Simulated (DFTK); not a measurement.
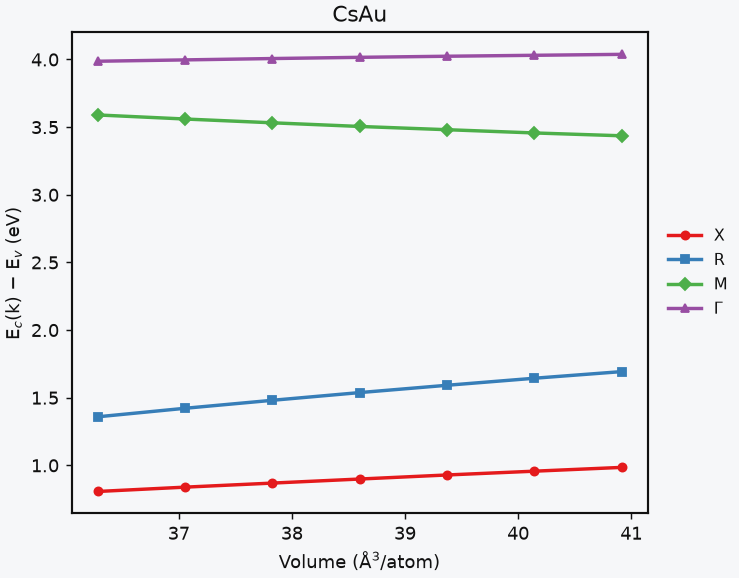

Lowest conduction level at each named k point, counted from the valence-band top at R.

System: CsCl-type CsAu, space group Pm-3m, 2 atoms in the cell. The cell is scaled uniformly. Computed with DFTK: PBEsol, dojo.nc.sr.pbesol.v0_4_1.standard.upf (PBEsol), no spin polarisation, no spin-orbit coupling, 6×6×6 k mesh, 1034 eV cutoff.

How does each level move from 36.28 Å³/atom to 40.92 Å³/atom?

Answer. X rises by 0.18 eV, R rises by 0.33 eV, M falls by 0.15 eV and Γ rises by 0.05 eV.

What are the deformation potentials dE/d ln V?

Answer. Straight lines against ln V have slopes of +1.5 eV at X, +2.8 eV at R, −1.3 eV at M and +0.4 eV at Γ.

Which of these conduction levels is lowest, and does that change?

Answer. The lowest is the one at X, over the whole range, so among these points the gap stays indirect.

The values:
| volume | X (eV) | R (eV) | M (eV) | Γ (eV) | pressure (GPa) |
| --- | --- | --- | --- | --- | --- |
| 36.28 Å³/atom | 0.81 | 1.36 | 3.59 | 3.99 | −0.1 |
| 37.06 Å³/atom | 0.84 | 1.42 | 3.56 | 4.00 | −0.4 |
| 37.83 Å³/atom | 0.87 | 1.48 | 3.53 | 4.01 | −0.7 |
| 38.60 Å³/atom | 0.90 | 1.54 | 3.51 | 4.02 | −0.9 |
| 39.37 Å³/atom | 0.93 | 1.59 | 3.48 | 4.02 | −1.1 |
| 40.14 Å³/atom | 0.96 | 1.64 | 3.46 | 4.03 | −1.2 |
| 40.92 Å³/atom | 0.99 | 1.69 | 3.44 | 4.04 | −1.4 |

Spin-orbit coupling is left out, which matters for Au and Cs. LDA, GGA and most meta-GGA functionals understate gaps.

Cost: 7 timed runs behind this (PBEsol single point; inputs of 2 atoms) took 59 to 66 s of wall time each (median 61 s), on one thread of Intel Xeon 6975P-C (Granite Rapids). Launch command: `julia --threads=1 run.jl`. The hosts were shared with other jobs.
